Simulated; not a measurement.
Geometry relaxation of LuAl₂Ge₂ (part 3 of 3)

The same run, continued: LuAl₂Ge₂ (P-3m1, 5 atoms in the cell); DFT HSE06, scalar-relativistic, plane waves, PAW, no spin polarisation; cutoff 420 eV, 6×6×4 k-mesh, Gaussian smearing of 0.05 eV. The structure derives from an entry of the Crystallography Open Database. It belongs to a series of runs on one base structure; here: volume × 1.040.

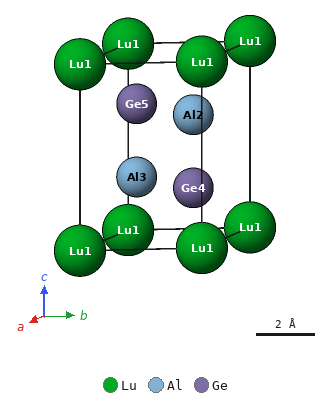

*The geometry at step 4 of the log (spheres-only view of the cell of the calculation, seen slightly off an axis; atoms are numbered from 1 in the order of the input).*

Input:
```yaml
crystal:
  lattice:
    - [4.2855784654, 0.0, 0.0]
    - [-2.1427892327, 3.7114198209, 0.0]
    - [0.0, 0.0, 6.6137320565]
  atoms:
    - { symbol: Lu, position: [0.0, 0.0, 0.0] }
    - { symbol: Al, position: [0.3333333333, 0.6666666667, 0.646381194] }
    - { symbol: Al, position: [0.6666666667, 0.3333333333, 0.353618806] }
    - { symbol: Ge, position: [0.3333333333, 0.6666666667, 0.2531017569] }
    - { symbol: Ge, position: [0.6666666667, 0.3333333333, 0.7468982431] }
basis:
  ecutwfc: 420
  ecutrho_ratio: 4
kpoints:
  mp_grid: { grid: [6, 6, 4] }
hamiltonian:
  xc: hse06
scf:
  occupations: { method: gaussian, width: 0.05 }
output:
  forces: true
  stress: true
  eigenvalues: true
  write_density: true
  write_potential: true
  elf: true
  volumetric_format: npy
relax:
  f_tol: 0.01
  max_steps: 40
  cell: { stress_tol: 0.1, fix: [volume] }
```

Launch command:
```bash
dft run input.yaml --threads 4 --pin off --max-ram 8192MiB --backend cpu --events-out ev --progress --plain --runs-dir out
```

Key numbers:

```tsv
quantity	value
outcome	converged
space group (tolerance 0.01 Å)	P-3m1 (164)
electrons treated	59
free energy	−24401.5561 eV
Fermi energy	10.745 eV
gap on the k-point mesh	none (metallic)
pressure	−2.91 GPa
final volume	105.20 Å³
largest force (length of the vector) at the end	under 0.001 eV/Å
final cell	a = 4.285 Å, b = 4.285 Å, c = 6.617 Å, α = 90.00°, β = 90.00°, γ = 120.00°
hardware	4 threads of Arm Neoverse V2, 24 GiB of memory available, shared host
wall time	3.1 min (CPU time 10 min)
peak memory	3.7 GiB
```
